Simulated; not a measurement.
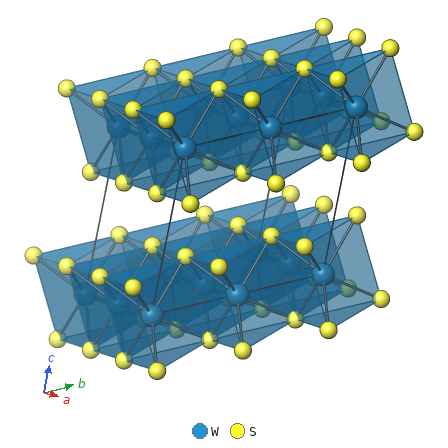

System: WS₂, space group R3m (No. 160). The picture shows the cell.

The given structure:
```yaml
crystal:
  lattice:
    - [3.15720, -5.46844, 0.00000]
    - [6.31441, 0.00000, 0.00000]
    - [3.15720, -1.82281, 6.03931]
  atoms:
    - { symbol: W, position: [0.50066, 0.00066, 0.99803] }
    - { symbol: W, position: [0.00066, 0.00066, 0.99803] }
    - { symbol: W, position: [0.50066, 0.50066, 0.99803] }
    - { symbol: W, position: [0.00066, 0.50066, 0.99803] }
    - { symbol: S, position: [0.74722, 0.24722, 0.25833] }
    - { symbol: S, position: [0.24722, 0.24722, 0.25833] }
    - { symbol: S, position: [0.74722, 0.74722, 0.25833] }
    - { symbol: S, position: [0.24722, 0.74722, 0.25833] }
    - { symbol: S, position: [0.92082, 0.42082, 0.73753] }
    - { symbol: S, position: [0.42082, 0.42082, 0.73753] }
    - { symbol: S, position: [0.92082, 0.92082, 0.73753] }
    - { symbol: S, position: [0.42082, 0.92082, 0.73753] }
```

Calculation: one atom of a crystal moved along a line, all else fixed, by plane-wave density functional theory with PAW datasets, free energies less that of the undisturbed cell; scalar-relativistic. Level: PBE with D3(BJ), no spin polarisation.

wave cutoff 420 eV; k mesh 6×6×6; occupations Gaussian; smearing width 0.05 eV; k shift (0, 0, 0) (mesh steps); start relaxed; moved atom 9; direction (−0.6556, −0.3785, 0.6534) (Cartesian unit vector).

What does the calculation give for the energy change and force along the direction (sum over moved atoms) against displacement? The displacement takes the values −0.45, −0.15, 0.00, 0.30, 0.45 Å.

The energy rises on both sides of the starting structure, which is therefore the lowest of these points. The energy change is 0.99 eV/cell at displacement −0.45 Å and 2.46 eV/cell at 0.45 Å; the lowest computed point is at displacement 0.00 Å (0.00 eV/cell), and no other minimum shows. The force along the direction (sum over moved atoms) falls from 3.7 eV/Å at displacement −0.45 Å to −14.3 eV/Å at 0.45 Å, and changes sign near 0.00 Å.

```tsv
displacement (Å)	energy change (eV/cell)	force along the direction (sum over moved atoms) (eV/Å)
-0.45	0.99	3.7
-0.15	0.14	1.7
0.00	0.00	0.0
0.30	0.90	-7.1
0.45	2.46	-14.3
```

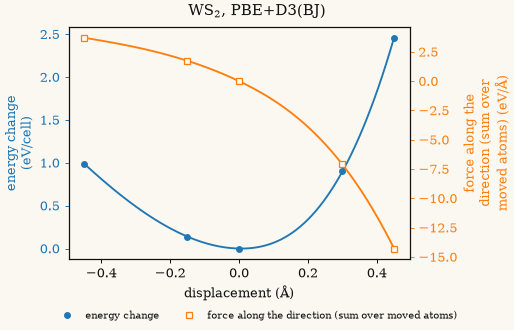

Timing: 5 of the runs behind this (PBE+D3(BJ) single point; inputs of 12 atoms) took 27 to 70 s of wall time each (median 58 s), on one thread of Arm Neoverse V2. Launch command: `dft run input.yaml --threads 1 --pin off --max-ram 2560MiB --backend cpu --events-out ev --progress --plain --runs-dir out`. The hosts were shared, and the program was a development build.
